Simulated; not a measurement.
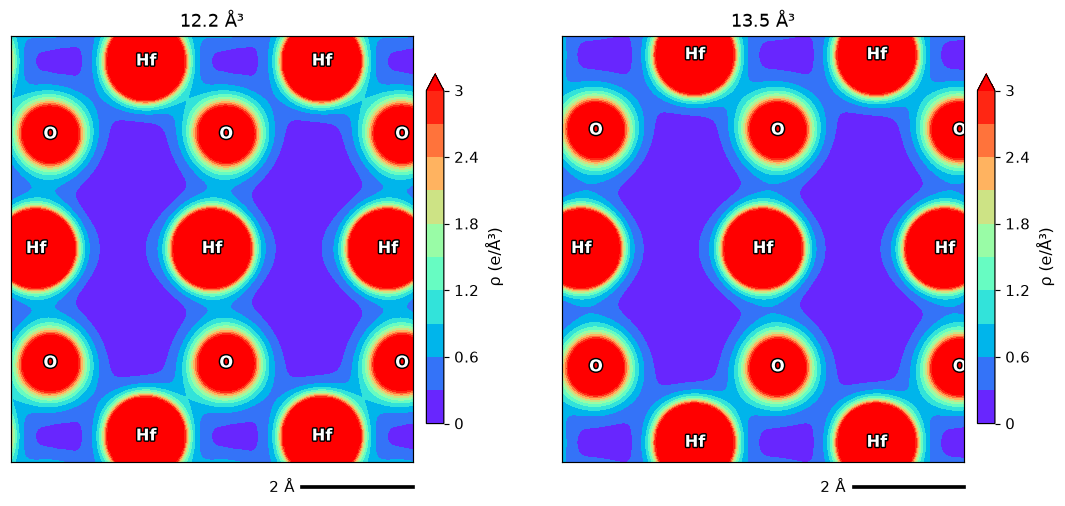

HfO$_{2}$. The valence charge density (pseudo) of cells scaled evenly to different volumes (given per atom above each panel), on the (11̄0) plane of each (indices in the axes of the cell below), at one length scale and on one colour scale.

A point of a scan over the structure, not its minimum; a cell that goes back to a database of computed crystals (as listed there, or changed since), not necessarily the ambient phase; PAW files of the earlier set (soft_1).

These are results of DFT PBE, scalar-relativistic, plane waves, PAW, not measurements.

The density is the valence pseudo-density of a PAW calculation; it isn't the true density close to the nuclei.

The largest cell:

```
Hf O
1.0
     4.96273    0.00000    0.00000
     0.00000    4.96273    0.00000
     0.00000    0.00000    3.29196
Hf O
2 4
Direct
  0.00000 0.00000 0.93730
  0.50000 0.50000 0.56270
  0.19482 0.80518 0.47988
  0.30518 0.30518 0.02012
  0.69482 0.69482 0.02012
  0.80518 0.19482 0.47988
```

| volume (Å³/atom) | Hf–O contact in the plane (Å) | ρ at its midpoint (e/Å³) | pressure (GPa) | gap on the mesh (eV) | 
| --- | --- | --- | --- | --- |
| 12.22 | 1.967 | 0.913 | 13.7 | 4.34 | 
| 12.54 | 1.984 | ? | ? | ? | 
| 13.51 | 2.034 | 0.793 | −8.2 | 3.95 | 

What values belong in the row with question marks?

Answer. Over the known rows ln ρ falls by 2.10 per Å of Hf–O distance (the line through the two), which gives 0.881 e/Å³ at 1.984 Å; the calculation gives 0.881 e/Å³. For the pressure, a straight line in volume between the neighbouring rows gives 8.3 GPa; the calculation gives 7.2, lower because pressure rises ever faster on compression. For the gap on the mesh, a straight line in volume between the neighbouring rows gives 4.24 eV; the calculation gives 4.24.

Time and hardware: 3 timed runs behind this (PBE single point; inputs of 6 atoms) needed 30 to 36 s of wall time each, on 2 threads of Arm Neoverse N1. Launch command: `dft run input.yaml --threads 2 --pin off --max-ram 4096MiB --backend cpu --events-out ev --progress --plain --runs-dir out`. The hosts were shared with other jobs. The program was a development build.
